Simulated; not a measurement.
# Single-point calculation, with input and output: BI$_{3}$ (part 1 of 2)

BI$_{3}$ (8 atoms in the cell), computed with DFT, PBE, plane waves, PAW, no spin polarisation (unnamed code).

The structure derives from an entry of the Crystallography Open Database. Figures and captions count atoms from 1; the log counts them from 0 in places.

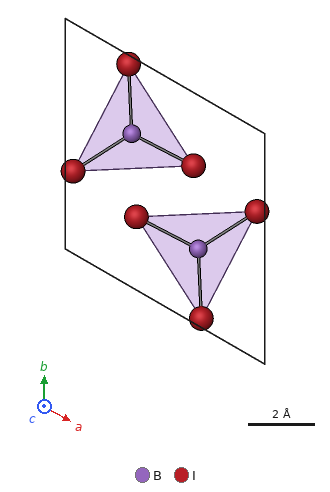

The structure as given in the input (polyhedral view of the cell of the calculation, along the c axis; polyhedra are completed across the faces of the cell).

The input:
```yaml
crystal:
  lattice:
    - [7.003545, 0.0, 0.0]
    - [-3.501772, 6.065251, 0.0]
    - [0.0, 0.0, 7.37752]
  atoms:
    - { symbol: B, position: [0.3333, 0.6667, 0.25] }
    - { symbol: B, position: [0.6666, 0.3333, 0.75] }
    - { symbol: I, position: [0.0393, 0.357, 0.25] }
    - { symbol: I, position: [0.6823, 0.0393, 0.75] }
    - { symbol: I, position: [0.643, 0.6823, 0.25] }
    - { symbol: I, position: [0.9607, 0.643, 0.75] }
    - { symbol: I, position: [0.3177, 0.9607, 0.25] }
    - { symbol: I, position: [0.357, 0.3177, 0.75] }
  symmetry: { tolerance: 0.0003 }
kpoints:
  mp_grid: { grid: [3, 3, 3], shift: [0.5, 0.5, 0.5] }
magnetization:
  spin_polarized: false
scf:
  occupations: { method: cold, width: 0.0703 }
hamiltonian:
  pseudopotentials: { kind: paw, source: jth }
  xc: pbe
basis:
  ecutwfc: 420
output:
  forces: true
  stress: true
  eigenvalues: true
  write_density: true
  write_potential: true
  elf: true
  volumetric_format: npy
accuracy: high
```

Run on 1 thread of Intel Xeon (Granite Rapids), 96 GiB of memory available, shared host.

Launch command:
```bash
dft run input.yaml --threads 1 --pin off --max-ram 2560MiB --backend cpu --events-out ev --progress --plain --runs-dir out
```

The program's output:
```
Warning: the atoms were moved onto the symmetric positions of the space group found under crystal.symmetry.tolerance 3.0e-4 (fractional; no operation is sought that the atoms, as they stand in a round, miss by more than twice it, and no atom is moved by as much as it), and the run uses the moved positions. Before a round's move an operation carried an atom to 6.13e-4 Å from where it should land, the largest such distance. Atom 0 (counting from 0) moved farthest, by 4.04e-4 Å; the longest move in fractions of the cell, of whichever atom, is 0.24 of the tolerance, in 1 round. To run the atoms as typed, lower crystal.symmetry.tolerance until the operations that they miss are no longer found, or set crystal.symmetry.detect: false (a key that needs symmetry detection or time reversal refuses this as the deck is read). The positions used, in the order of the run's atom list: position: [0.3333333333333333, 0.6666666666666666, 0.25]; position: [0.6666666666666666, 0.3333333333333333, 0.75]; position: [0.039299999999999946, 0.357, 0.25]; position: [0.6823, 0.0393, 0.75]; position: [0.643, 0.6823, 0.25]; position: [0.9607, 0.643, 0.75]; position: [0.3176999999999999, 0.9607, 0.25]; position: [0.35699999999999993, 0.3177, 0.75]; The lattice was moved too: crystal.lattice misses the space group found at crystal.symmetry.tolerance 3.0e-4 in a digit that the deck types, which is why this is a warning: making the lattice exact moves one of its numbers by a whole unit of that number's last typed decimal, or more. The operation that it misses by the most changes a squared length by the fraction 9.00e-7. The run uses the lattice that is a stretch of the typed one, with no rotation, onto the one that keeps every operation to a double's rounding (on a very oblique basis the stretch itself rounds by more); the deck's lattice vector that moved farthest moved by 1.82e-6 Å. To run the lattice as typed, set crystal.symmetry.tolerance under 9.00e-7, the least fraction by which an operation that the lattice misses changes a squared length (the same key also sets how far an atom may lie from its image, so lowering it can lose operations that the atoms keep only within it), or set crystal.symmetry.detect: false, as for the atoms. crystal.lattice made exact, in Å and degrees: [[7.003546797552883, -2.88675134628938e-7, 0.0], [-3.501773148776442, 6.065249587611516, 0.0], [0.0, 0.0, 7.37752]]. Pasted over the deck's crystal.lattice, beside positions in fractional coordinates, it runs the same cell (given as lengths and angles, that cell in the form's own orientation, a rigid turn of the misfit's size from the one run here, for which a checkpoint.post_process_only pass over this run's state can be refused: where this run relaxes nothing, give such a pass this deck's own crystal.lattice, as typed; behind a relaxation, as crystal.lattice, the state's own cell, identity.cell in its checkpoint.json), and a matrix so pasted ends this notice, except on a very skew basis of the lattice, where the rounding of the pasted numbers themselves can read as a misfit: the cell is then moved again, and that move is told again. The lattice as run is in this notice's lattice.as_run_ang field (Run.prep()["deck_notices"] in Python, the deck_notice line of an events file, deck_notices of dft run --dry-run=json, or deck_notices in record.json in the deck's checkpoint.write directory).
Warning: basis.ecutwfc = 420 eV is below the records' recommended 630 eV, and the density's cutoff is lower with it unless basis.ecutrho_ratio is high enough to keep the records' density cutoff: compare with a run at a higher cutoff
Warning: [file] the checks of this B dataset prove no rule for summing its radial tables, as where they were carried onto another mesh than they were made on, and Gregory's rule is taken, under which a leading mesh point left out moves its sums only by what lay on the interval it spanned. That does not make them correct, and they differ from Quantum ESPRESSO's on this file; a re-export a fraction of a mesh step off can move them. hamiltonian.pseudopotentials.radial_quadrature: simpson_from_first_knot sums it by `pw.x`'s rule; on a PAW file no value gives `pw.x`'s numbers. What more to know: hamiltonian.pseudopotentials.radial_quadrature, in the input reference
Warning: [file] the checks of this I dataset prove no rule for summing its radial tables, as where they were carried onto another mesh than they were made on, and Gregory's rule is taken, under which a leading mesh point left out moves its sums only by what lay on the interval it spanned. That does not make them correct, and they differ from Quantum ESPRESSO's on this file; a re-export a fraction of a mesh step off can move them. hamiltonian.pseudopotentials.radial_quadrature: simpson_from_first_knot sums it by `pw.x`'s rule; on a PAW file no value gives `pw.x`'s numbers. What more to know: hamiltonian.pseudopotentials.radial_quadrature, in the input reference
Warning: crystal.symmetry: narrowed to the stabiliser of the k-point mesh — unitary ops 12 → 4; excluded 8 operations that carry a point of the 3×3×3 mesh (shift [0.5, 0.5, 0.5]) off the mesh (the run samples exactly the mesh kpoints.mp_grid names, as under crystal.symmetry.detect: false, and its converged state has the mesh's symmetry, not the crystal's; ε∞, the Born charges and the force constants of a linear response (`dielectric:` by the response, `phonons.method: dfpt`) are averaged over those of the crystal's operations that the state keeps within a tolerance, where `mesh_tensors`, `unaveraged_element` or `gamma_mean_max_change_ev_ang2` stands beside them; a row that `dielectric.field_direction` solves alone is averaged likewise, with nothing beside; a Γ-centred mesh of equal divisions is mapped onto itself by every operation and keeps the whole group, as does a half-shifted one under kpoints.further_shifts: images)
Engine: dft, x86_64-unknown-linux-gnu
Pseudopotentials: kind: paw
Pseudopotential: B, paw, valence charge 3, recommended cutoff 630 eV (normal), B.paw
Pseudopotential: I, paw, valence charge 7, recommended cutoff 480 eV (normal), I.paw
Functional definition: PBE
  parameter kappa = 0.804
  parameter beta = 0.06672455060314922
  exchange = pbe_x(kappa = kappa, mu = beta*pi^2/3)
  correlation = pbe_c(beta = beta)
Crystal: 8 atoms, lattice volume = 313.384 Å³
Basis set: ecut = 420 eV, 6079 PW (Γ), exchange–correlation on 108×108×120 points (8 copies of the dense FFT grid, shifted against one another)
Bands: 32, of which v1, the nominal top of the filled ones, is band 24 counted from 1 (23 counted from 0)
Symmetry: 4 space group operations
k-points: 10 of 27
Non-local potential: B, projectors of the file, l = 0: 2, l = 1: 2
Non-local potential: I, projectors of the file, l = 0: 2, l = 1: 2
PAW form: soft (Blöchl's): semilocal exchange-correlation on the pseudo side does not see the compensation charge
PAW one-centre angular grid: B, 110 points (default); XC on 64 Gauss nodes
PAW one-centre angular grid: I, 110 points (default); XC on 64 Gauss nodes
Initial density: superposition of atomic densities (chi_scale 0.1, normalization cell, long waves kept (reshape's long-wave potential 0.03 eV rms))
Initial wavefunctions: pseudopotential atomic-orbital guess
Functional: x = pbe(κ = 0.804, μ = 0.2195149727645171), c = pbe(β = 0.06672455060314922)
SCF iter   1: F=—  HF=-31244.954966 eV  |F-HF|=—  |Δ(HF+E_count)|=         —  Δρ=3.05e-2  dr2=5.81e0  ethr=3.10e-3  ⟨swp⟩=13.0  Hψ=2440  notcnv=0
preconditioner: auto → Resta (q_TF=auto, 1.996 Å⁻¹)  ε∞=3.6  [insulator: Δε(μ)=2.095 eV  Ē_g=9.051 eV  σ=0.070 eV  W_gap=1.00  n_scr=52 (ndim 8)  ℏωp=14.5 eV  f_vac=0.004  D(μ)=0.00/eV (n_scr^D=0)  ε∞_Penn≈3.6]
SCF iter   2: F=—  HF=-31243.747826 eV  |F-HF|=—  |Δ(HF+E_count)|=    1.21e0  S|Δr|=    0.00e0  Δρ=1.17e-2  dr2=3.34e-1  ethr=3.10e-3  ⟨swp⟩=3.1  Hψ=666  notcnv=0  defer=38
SCF iter   3: F=—  HF=-31243.689768 eV  |F-HF|=—  |Δ(HF+E_count)|=   5.81e-2  S|Δr|=    0.00e0  Δρ=6.00e-3  dr2=8.68e-2  ethr=6.96e-4  ⟨swp⟩=2.0  Hψ=323  notcnv=0  defer=38
SCF iter   4: F=—  HF=-31243.679984 eV  |F-HF|=—  |Δ(HF+E_count)|=   9.78e-3  S|Δr|=    0.00e0  Δρ=5.06e-4  dr2=1.02e-3  ethr=1.81e-4  ⟨swp⟩=2.1  Hψ=523  notcnv=0  defer=38
SCF iter   5: F=—  HF=-31243.680929 eV  |F-HF|=—  |Δ(HF+E_count)|=   9.45e-4  S|Δr|=    0.00e0  Δρ=1.50e-4  dr2=7.67e-5  ethr=2.13e-6  ⟨swp⟩=2.0  Hψ=442  notcnv=0  defer=38
SCF iter   6: F=—  HF=-31243.681133 eV  |F-HF|=—  |Δ(HF+E_count)|=   2.04e-4  S|Δr|=    0.00e0  Δρ=2.69e-5  dr2=3.15e-6  ethr=1.60e-7  ⟨swp⟩=2.0  Hψ=560  notcnv=0  defer=38
iter 7 met the thresholds in force, and the SCF goes on for the forces or the stress (scf.convergence.dr2_threshold)
SCF iter   7: F=-31243.681137 eV  HF=-31243.681136 eV  |F-HF|=9.56e-8  |Δ(HF+E_count)|=   3.24e-6  S|Δr|=    0.00e0  Δρ=4.10e-6  dr2=7.74e-8  ethr=2.08e-10  ⟨swp⟩=21.3  Hψ=3537  notcnv=0
SCF iter   8: F=—  HF=-31243.681137 eV  |F-HF|=—  |Δ(HF+E_count)|=   1.33e-7  S|Δr|=    0.00e0  Δρ=1.19e-6  dr2=8.41e-9  ethr=1.61e-10  ⟨swp⟩=2.0  Hψ=462  notcnv=0
SCF iter   9: F=—  HF=-31243.681137 eV  |F-HF|=—  |Δ(HF+E_count)|=   4.47e-9  S|Δr|=    0.00e0  Δρ=2.34e-7  dr2=2.35e-10  ethr=1.75e-11  ⟨swp⟩=2.0  Hψ=462  notcnv=0
SCF iter  10: F=-31243.681137 eV  HF=-31243.681137 eV  |F-HF|=1.46e-11  |Δ(HF+E_count)|=  2.55e-10  S|Δr|=    0.00e0  Δρ=7.54e-8  dr2=3.46e-11  ethr=1.00e-12  ⟨swp⟩=8.5  Hψ=1856  notcnv=0
SCF 1 converged in 10 iterations: F = -31243.681137 eV  dr2 = 3.46e-11
  greatest PAW one-centre occupation: 0.738 electrons in one spin orbital (limit 2), on the I atom at site 6 (counted from 0), in its partial waves of l = 0
```

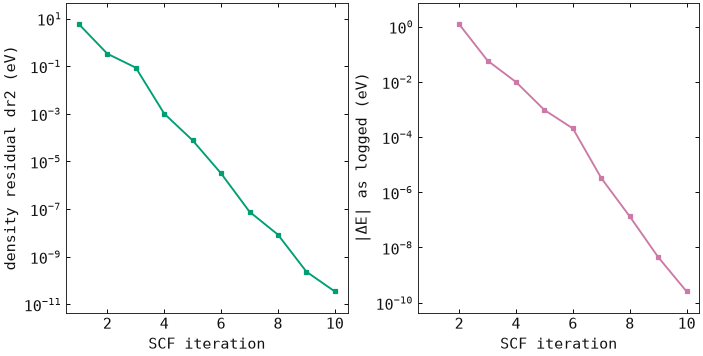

Convergence of the self-consistent field: density residual dr2 and size of the energy change against the SCF iteration. The residual falls at every step.

```
SCF converged after 10 iterations
Stability not checked: this state was not tested for a lower state beside it, because cold or Methfessel-Paxton smearing, or corrected tetrahedra, fill the levels in a way that the test cannot read (fill_not_monotonic; see scf.lower_state_search)
Free energy (F): -31243.681137 eV
Harris-Foulkes:  -31243.681137 eV  (|F-HF|=1.46e-11)
Internal energy: -31243.681137 eV  (E = F + TS)
E sigma→0 (E₀):  -31243.681137 eV
Fermi energy:    3.081459 eV
Step filling:    the computed levels leave a gap of 2.7116 eV = 38.6 smearing widths at the electron count; against every level under it full and every level over it empty, smearing changes F+E_penalty+E_count by -2.33e-166 meV and its σ→0 estimate by -1.20e-161 meV
--- Per-component energies (eV) ---
  E_band       = -138.263680
  E_kinetic    = 643.632795
  E_local      = -393.924033  (includes V_loc(G=0)·N_el)
  E_nonlocal   = -333.246537
  E_hartree    = 318.758058
  E_xc         = -752.599479
  E_vxc        = -690.256959  (∫ρ·V_xc dr)
  E_paw        = -29026.805416  (= ΣΔE_a)
  E_vpaw       = -1.983769  (= ΣTr[D̂ρ^β])
  E_aug_tail   = -0.001341  (compensation charges beyond the density's cutoff)
  E_ewald      = -1699.495185
  E_smearing   = 0.000000  (= −TS)
  E_closure    = 0.000000  (closes the sum)
  Σ components = -31243.681137   (vs F -31243.681137, Δ=0.00e0)
--- Forces (eV/Å), atoms counted from 1 ---
  atom   1  B     -0.00070124    -0.00159681     0.00000000
  atom   2  B      0.00070124     0.00159681    -0.00000000
  atom   3  I     -0.10018903    -0.23198072    -0.00000000
  atom   4  I      0.15205281    -0.20445609     0.00000000
  atom   5  I      0.25302948     0.02926806     0.00000000
  atom   6  I      0.10018903     0.23198072     0.00000000
  atom   7  I     -0.15205281     0.20445609    -0.00000000
  atom   8  I     -0.25302948    -0.02926806    -0.00000000
  max |Σ_I F_I| component: 1.04e-17 eV/Å
--- Stress (GPa, compression-positive) ---
        1.712187      -0.004190       0.000000
       -0.004190       1.707786       0.000000
        0.000000       0.000000       0.872917
  P = ⅓ Tr σ = 1.4310 GPa (14.310 kbar)
--- Band table (eV; the first three rows and the last of 10) ---
```

The unnamed-code run behind this (8 atoms in its input) needed 4.4 s (wall time) on one thread of Intel Xeon 6975P-C (Granite Rapids). The machine was shared, so the time is rough. The unnamed code was a development build.
